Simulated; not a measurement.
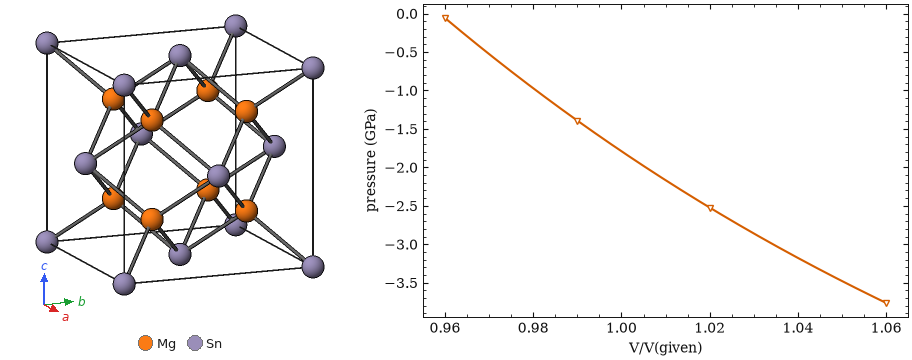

The figure shows the pressure against V/V(given) for Mg₂Sn, space group Fm-3m (No. 225). The conventional cell is drawn beside the plot.

Structure:
```xyz
3
Lattice="0.0000 3.3795 3.3795 3.3795 0.0000 3.3795 3.3795 3.3795 0.0000" Properties=species:S:1:pos:R:3 pbc="T T T"
Mg    1.6898    1.6898    1.6898
Mg    5.0693    5.0693    5.0693
Sn    0.0000    0.0000    0.0000
```

How it was computed, with an electronic-structure code: periodic Kohn-Sham DFT of a crystal at fixed atoms, scaled to the stated factor times the given cell; pressure positive in compression. Level: LDA.

- method: all-electron PAW
- relativity: scalar
- k mesh: 11×11×11
- occupations: Fermi–Dirac
- smearing width: 0.08 eV
- nucleus: Gaussian

V(given) is 25.73 Å³/atom.

Question: Read off the course of the pressure.

Answer: It falls from −0.058 GPa at V/V(given) 0.96 to −3.763 GPa at 1.06.

Keep in mind: the volumes run don't bracket the minimum of the energy, so any equilibrium value is extrapolated.

The computed values:

```csv
V/V(given),pressure (GPa)
0.96,-0.058
0.99,-1.392
1.02,-2.523
1.06,-3.763
```

Run times: 4 timed runs behind this (inputs of 3 atoms) took 8.1 to 13 s of wall time each, on one thread of Intel Xeon Platinum 8259CL (Skylake/Cascade Lake). Launch command: `dft run input.yaml --threads 1 --pin off --max-ram 4096MiB --backend cpu --events-out ev --progress --plain --runs-dir out`. The hosts were shared, so the times are rough. The program was a development build.
